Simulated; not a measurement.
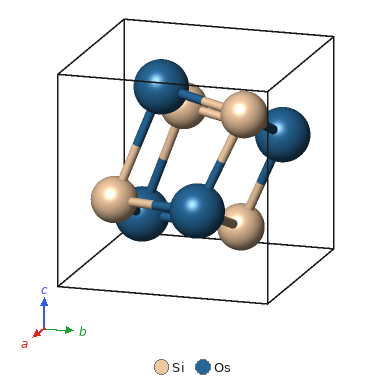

Ball-and-stick drawing of the structure, looking slightly off an axis. The parallelepiped is the conventional unit cell. Cell: a = 4.721 Å, b = 4.721 Å, c = 4.721 Å, α = 90.00°, β = 90.00°, γ = 90.00°.

What can be read from this drawing?

- It has the composition SiOs.
- Space group: P2_13 (No. 198). Lattice: primitive cubic.
- There are 8 atoms in the cell: 4 Si, 4 Os.
- Si bonds to seven Os at about 2.4 to 2.7 Å. Each Os has seven Si at about 2.4 to 2.7 Å. Some metal-metal contacts may not be counted.
- The bonds build a three-dimensional framework.

It derives from a structure listed in the Materials Project. The geometry was optimised with DFT, LDA, plane waves, PAW.

Time and hardware: the LDA relaxation behind this (8 atoms in its input) took 16 s on 2 threads of AMD EPYC 7R13 (Zen 3), with a peak memory of 0.54 GiB. The host was shared, and the program was a development build.
